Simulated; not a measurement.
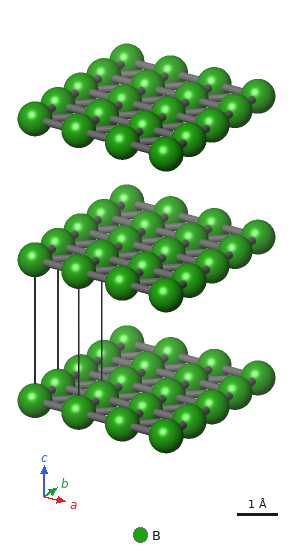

Reference structure: a symmetric starting cell of B. Style: ball-and-stick. Shown: the cell of the calculation, repeated 3 × 4 × 2 with one cell outlined, slightly off an axis.

The calculation used DFT PBEsol, scalar-relativistic, plane waves, PAW. Set-up: plane-wave cutoff 420 eV; k-point mesh 27 × 27 × 12; occupations gaussian; smearing width 0.1 eV; no spin polarisation.

Change: The cell is strained by +7.2 % along c and −1.8 % across it (volume +3.4 %), the atoms keeping their fractional coordinates. No relaxation follows. The starting cell wasn't computed here and needn't be at equilibrium, so the pressure needn't be due to the change alone.

> Predict the response.

Among the bonded contacts that change: B–B 1.702 → 1.672 Å. The space group stays P6/mmm (No. 191). The pressure is 11.7 GPa (not all of it need come from the change, since the unchanged cell can be under pressure at this level too). The principal stresses (compression positive) are −1.2 GPa along c and 18.1 GPa across it. All forces vanish by symmetry.

The changed structure in the same view:

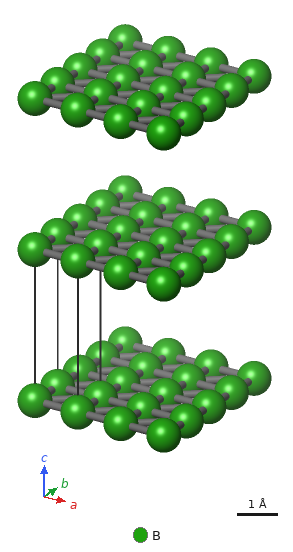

Timing: the PBEsol single point behind this took 1.9 s (wall time) on one thread (processor not recorded). The program was a development build.
